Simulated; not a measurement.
System: SiNi, space group Pnma (No. 62).

Starting cell:
```yaml
crystal:
  lattice:
    - [-5.08783, 0.00000, 0.00000]
    - [0.00000, -3.35777, 0.00000]
    - [0.00000, 0.00000, 11.05566]
  atoms:
    - { symbol: Si, position: [0.67857, 0.25000, 0.79328] }
    - { symbol: Si, position: [0.67857, 0.25000, 0.29328] }
    - { symbol: Si, position: [0.82143, 0.75000, 0.04328] }
    - { symbol: Si, position: [0.82143, 0.75000, 0.54328] }
    - { symbol: Si, position: [0.17857, 0.25000, 0.95672] }
    - { symbol: Si, position: [0.17857, 0.25000, 0.45672] }
    - { symbol: Si, position: [0.32143, 0.75000, 0.20672] }
    - { symbol: Si, position: [0.32143, 0.75000, 0.70672] }
    - { symbol: Ni, position: [0.99070, 0.75000, 0.84369] }
    - { symbol: Ni, position: [0.99070, 0.75000, 0.34369] }
    - { symbol: Ni, position: [0.50930, 0.25000, 0.09369] }
    - { symbol: Ni, position: [0.50930, 0.25000, 0.59369] }
    - { symbol: Ni, position: [0.49070, 0.75000, 0.90631] }
    - { symbol: Ni, position: [0.49070, 0.75000, 0.40631] }
    - { symbol: Ni, position: [0.00930, 0.25000, 0.15631] }
    - { symbol: Ni, position: [0.00930, 0.25000, 0.65631] }
```

How it was computed, with an electronic-structure code: rigid opening of a crystal across a plane by lengthening cell vector c along the normal, one cut a cell, unrelaxed, by plane-wave density functional theory with PAW datasets, free energies less that of the undisturbed cell; scalar-relativistic. Level: PBEsol, no spin polarisation.

- wave cutoff: 420 eV
- k mesh: 8×12×4
- occupations: Gaussian
- smearing width: 0.15 eV
- k shift: (0, 0, 0) (mesh steps)
- start: relaxed
- height of the cut: 0 (fraction of cell vector c)

Predict the separation energy and traction against opening. The opening takes the values −0.30, 0.00, 0.25, 0.50, 0.75, 1.00, 1.50, 2.00, 3.00, 4.50, 6.00 Å.

The energy levels off at about 4510 mJ/m², the work of separating the two rigid halves, or 2260 mJ/m² for each new face on average. The energy rises on both sides of the starting structure, which is therefore the lowest of these points. The separation energy is 923.4 mJ/m² at opening −0.30 Å and 4512.7 mJ/m² at 6.00 Å; the lowest computed point is at opening 0.00 Å (0.0 mJ/m²), and no other minimum shows. The traction goes from −72 GPa at opening −0.30 Å to 0 GPa at 6.00 Å, not monotonically, with a high of 31 GPa at 0.50 Å. The greatest sampled traction is 30.9 GPa.

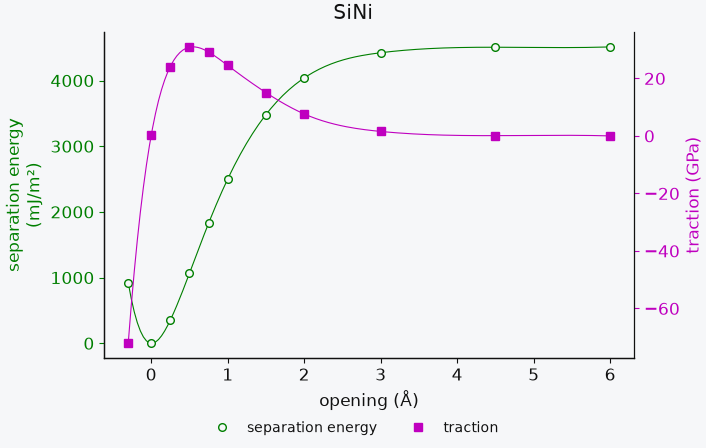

Note: no spin polarisation, a magnetic state may lie lower.

Run times: 11 of the runs behind this (PBEsol single point; inputs of 16 atoms) took 43 to 86 s of wall time each (median 59 s), on 2 threads of Intel Xeon 6975P-C (Granite Rapids). Launch command: `dft run input.yaml --threads 2 --pin off --max-ram 5120MiB --backend cpu --events-out ev --progress --plain --runs-dir out`. The hosts were shared, so the times are rough. The program was a development build.
